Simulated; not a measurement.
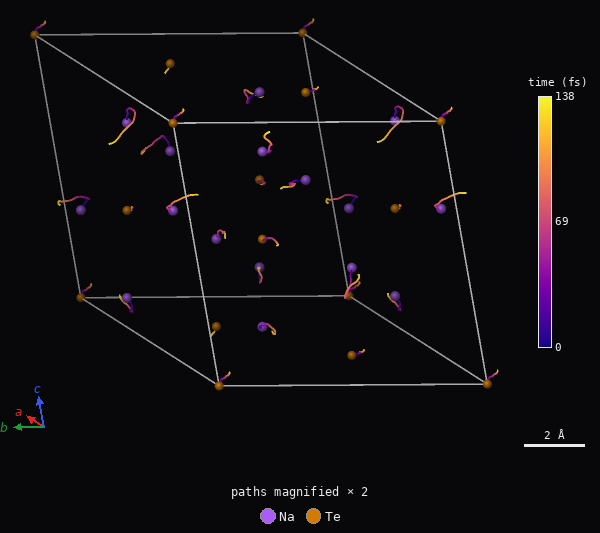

First-principles dynamics of an 18-atom cell of Na₂Te (set up in Fm-3m), 138 fs long. Lines trace each atom's path, coloured by time; spheres stand at the starting positions. The excursions are magnified 2 times. Seen from a free direction in the reduced simulation cell.

Method: DFT PBE, scalar-relativistic, plane waves, PAW. Settings: plane-wave cutoff 420 eV; k-point mesh 2 × 2 × 1; Fermi-Dirac smearing 0.0689 eV; volume 1.02 times that of the reference cell; Langevin thermostat (NVT); set temperature 800 K; time step 3 fs; friction 0.02 per fs.

> Describe the motion.

In the second half of the run the atoms are, in the root-mean-square, this far from where they began (common drift taken out): Na 0.32 Å, Te 0.23 Å. The run lasts only 138 fs, too short to tell vibration from diffusion.

Timing: the PBE dynamics run behind this (18 atoms in its input) took 91 s of wall time on 4 threads of Intel Xeon 6975P-C (Granite Rapids), with a peak memory of 1.1 GiB. The host was shared, and the program was a development build.
